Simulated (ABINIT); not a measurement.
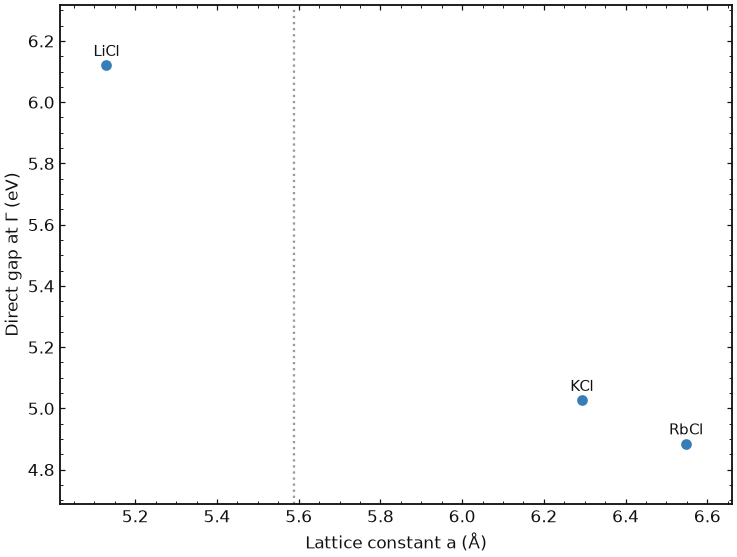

Direct gap at Γ, for four rocksalt crystals against the lattice constant, each in its database cell. All by ABINIT with PBEsol, without spin-orbit coupling, no moments; potentials: JTH PAW PBE v2.0 (LiCl, NaCl and RbCl); PseudoDojo NC SR PBEsol v0.4.1 standard (KCl).

```csv
compound,a (Å),k mesh,Γ (eV)
LiCl,5.130,12×12×12,6.12
KCl,6.293,5×5×5,5.03
RbCl,6.548,5×5×5,4.88
```

> NaCl (a = 5.588 Å, dotted line) is left out. Estimate its value at Γ.

A straight line through the other values at Γ gives 5.70 eV. The run gives 5.03 eV at Γ, so the line misses by 0.67 eV: a straight line in the lattice constant doesn't capture this level.

> How does the value at Γ change from Li to Rb?

LiCl 6.12, NaCl 5.03, KCl 5.03 and RbCl 4.88 eV: it falls by 1.24 eV overall, and NaCl and KCl lie too close to rank.

LDA, GGA and most meta-GGA functionals understate gaps. LiCl, NaCl and RbCl: the PAW data sets were made with another functional. NaCl: the cell is a database's computed one. The cells aren't all at rest for this functional, so they lie at different pressures.

Timing: 4 timed runs behind this (PBEsol single point; inputs of 2 atoms) needed 17 to 52 s of wall time each, on one thread of various Arm Neoverse processors. Launch command: `abinit run.abi > log 2>&1`. The hosts were shared with other jobs.
